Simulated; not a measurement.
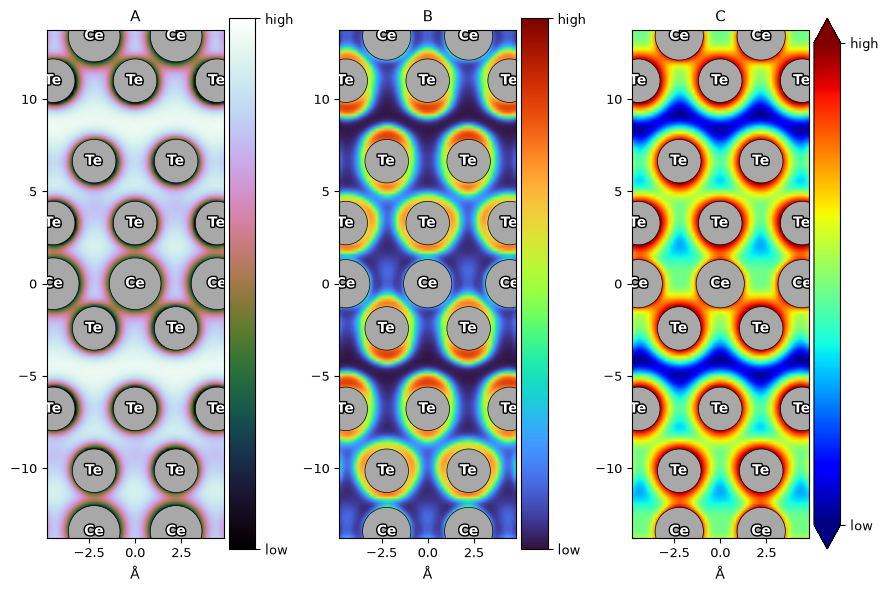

CeTe$_{3}$: 3 fields on the (001) plane of the conventional cell, with unlabelled colour scales. Grey discs cover the atomic cores.

Space group Cmcm; started from the CeTe3 prototype; computed without spin polarisation; no Hubbard U on the f states and no spin–orbit coupling.

The calculation used an electronic-structure code, DFT PBE, scalar-relativistic, plane waves, PAW.

```xyz
16
Lattice="0.0000 0.0000 -4.4387 0.0000 26.8343 0.0000 4.4133 0.0000 0.0000" Properties=species:S:1:pos:R:3 pbc="T T T"
Ce    1.1033    4.6002   -2.2194
Ce    1.1033   18.0174    0.0000
Ce    3.3100    8.8169    0.0000
Ce    3.3100   22.2341   -2.2194
Te    3.3100    2.1781   -2.2194
Te    3.3100   15.5953    0.0000
Te    1.1033   11.2390    0.0000
Te    1.1033   24.6562   -2.2194
Te    3.3100   11.2371   -2.2194
Te    3.3100   24.6543    0.0000
Te    1.1033    2.1800    0.0000
Te    1.1033   15.5972   -2.2194
Te    1.1033    7.8863   -2.2194
Te    1.1033   21.3035    0.0000
Te    3.3100    5.5308    0.0000
Te    3.3100   18.9480   -2.2194
```

### Match the panels to the quantities (electron localisation function, electrostatic potential energy of an electron and valence pseudo-density).

Panel A: electrostatic potential energy of an electron (low next to the atoms, rising into the space between them). Panel B: electron localisation function. Panel C: valence pseudo-density. From the grid: Ce–Te (3.28 Å): ρ at the midpoint is about 0.2 e/Å³; the ELF peaks at about 0.65 in the valence shell of Te, 1.3 Å from its nucleus, and drops to about 0.20 between the two atoms.

Time and hardware: the PBE single point behind this (8 atoms in its input) needed 2.8 min (wall time) on 4 threads of Intel Xeon Platinum 8375C (Ice Lake), with a peak memory of 3.2 GiB. The command was `dft run input.yaml --threads 4 --pin off --max-ram 8192MiB --backend cpu --events-out ev --progress --plain --runs-dir out`. The host was shared, so the time is rough. The program was a development build.
